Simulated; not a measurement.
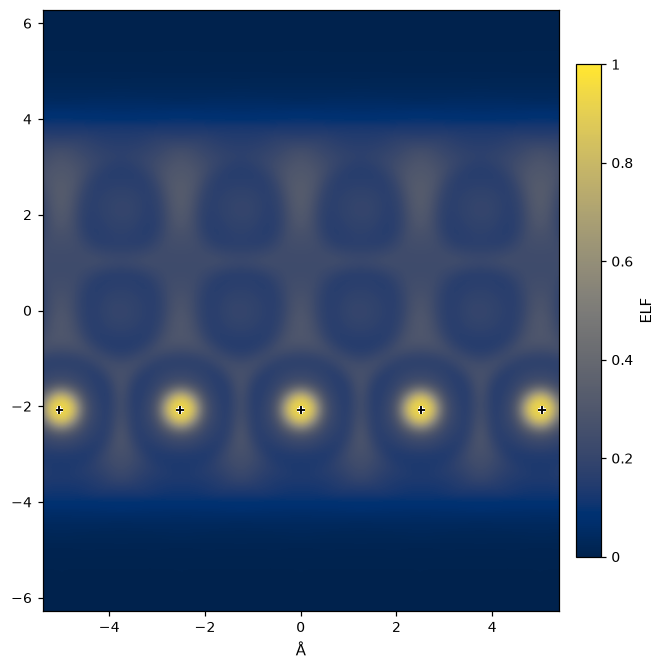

The electron localisation function on a plane through atoms (crosses mark nuclei in the plane).

Method: DFT PBE+D3(BJ), scalar-relativistic, plane waves, PAW.

Candidates:
A. InSe, a = 11.89 Å, b = 4.14 Å, c = 4.50 Å, α = 90.00°, β = 110.79°, γ = 90.00°. Space group C2/m.
B. Cu (slab), a = 5.04 Å, b = 5.04 Å, c = 20.11 Å, α = 90.00°, β = 90.00°, γ = 120.00°. Computed without spin polarisation.
C. ZrC (slab), a = 6.61 Å, b = 6.61 Å, c = 20.67 Å, α = 90.00°, β = 90.00°, γ = 90.00°. Relaxed with some atoms or directions held in place (force components of up to 0.5 eV/Å remain).

> Which candidate gave the map?

Candidate B: Cu on the (100) plane of the calculation cell, a cut from vacuum to vacuum, which holds Cu. Cu–Cu (2.52 Å): the ELF is about 0.25 at the midpoint; no localised pair shows between them.

Timing: 3 timed runs behind this (inputs of 4 to 24 atoms) took 11 s to 5.2 min of wall time each, on 1 to 8 threads of various Arm Neoverse and Intel Xeon processors. The hosts were shared, and the program was a development build.
